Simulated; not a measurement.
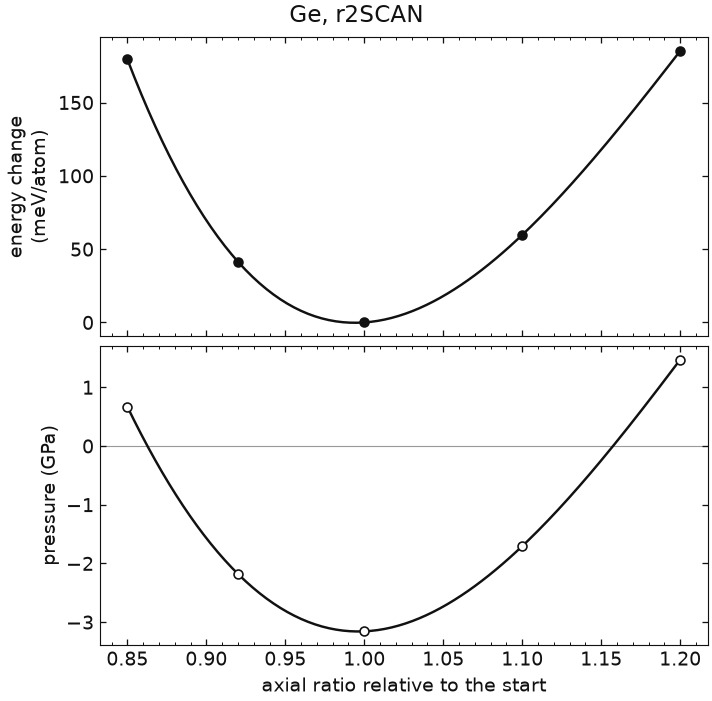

The picture above shows the energy change and pressure against relative axial ratio for Ge, space group Cmmm (No. 65).

Structure:
```xyz
1
Lattice="1.3971 -2.6005 0.0000 1.3971 2.6005 0.0000 0.0000 0.0000 2.6982" Properties=species:S:1:pos:R:3 pbc="T T T"
Ge    1.3971    0.0000    0.0000
```

How it was computed, with an electronic-structure code: deformation of a crystal at fixed volume, lengths along the axis scaled against those across it, fractional coordinates fixed, by plane-wave density functional theory with PAW datasets, free energies less that of the undisturbed cell, pressure positive in compression; scalar-relativistic. Level: r2SCAN, no spin polarisation.

- wave cutoff: 500 eV
- k mesh: 22×22×20
- occupations: Gaussian
- smearing width: 0.15 eV
- k shift: (0, 0, 0) (mesh steps)
- start: as given
- path: axial
- axis direction: (0, 0, 1) (Cartesian unit vector)

**Where does the curve of the energy change have its lowest point?**

The lowest computed point is at relative axial ratio 1.00 (0 meV/atom).

**How does the pressure vary with relative axial ratio?**

It goes from 0.668 GPa at relative axial ratio 0.85 to 1.470 GPa at 1.20, not monotonically, with a low of −3.157 GPa at 1.00, and changes sign near 0.87 and 1.15.

Caveats: reference crystal is not relaxed; the atomic fractions, and in a volume scan the shape, are frozen while scaling, which makes layered, chain and framework solids too stiff.

The computed values:

```
axial ratio relative to the start  energy change (meV/atom)  pressure (GPa)
                             0.85                       179           0.668
                             0.92                        41          -2.179
                             1.00                         0          -3.157
                             1.10                        60          -1.706
                             1.20                       185           1.470
```

Time and hardware: 5 of the runs behind this (r2SCAN single point) took 34 to 57 s of wall time each (median 36 s), on one thread of Intel Xeon Platinum 8259CL (Skylake/Cascade Lake). Launch command: `dft run input.yaml --threads 1 --pin off --max-ram 2560MiB --backend cpu --events-out ev --progress --plain --runs-dir out`. The hosts were shared, so the times are rough. The program was a development build.
